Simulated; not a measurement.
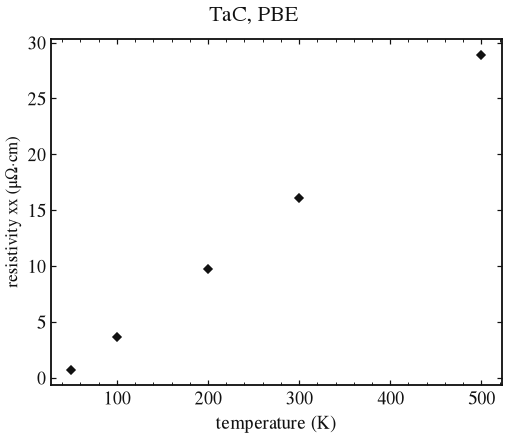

The plot gives the computed resistivity xx against temperature for TaC, space group Fm-3m (No. 225).

Cell as given: a = 3.165 Å, b = 3.165 Å, c = 3.165 Å, α = 60.00°, β = 60.00°, γ = 60.00°; 2 atoms.

Calculation: plane-wave density functional theory, PAW datasets, Methfessel-Paxton smearing 0.2 eV: resistivity and Hall coefficient from the Boltzmann equation with scattering by harmonic phonons alone, displaced supercell. Level: PBE, no spin polarisation.

PAW set soft_2; wave cutoff 420 eV; k mesh 14×14×14; supercell (2, 2, 2); fine mesh 28×28×28.

The resistivity zz equals the resistivity xx.

### What does the resistivity xx do across the range?

It rises from 0.7 μΩ·cm at temperature 50 K to 28.9 μΩ·cm at 500 K.

### What does the calculation give for the transport lambda xx?

1.03.

Keep in mind: no spin-orbit coupling, which matters for these elements; small supercell, couplings not converged in it.

Cost: the PBE phonon run behind this took 3 min (wall time) on 8 threads of Intel Xeon at 2.5 GHz (Skylake/Cascade Lake), with a peak memory of 2 GiB. The host was shared, and the program was a development build.
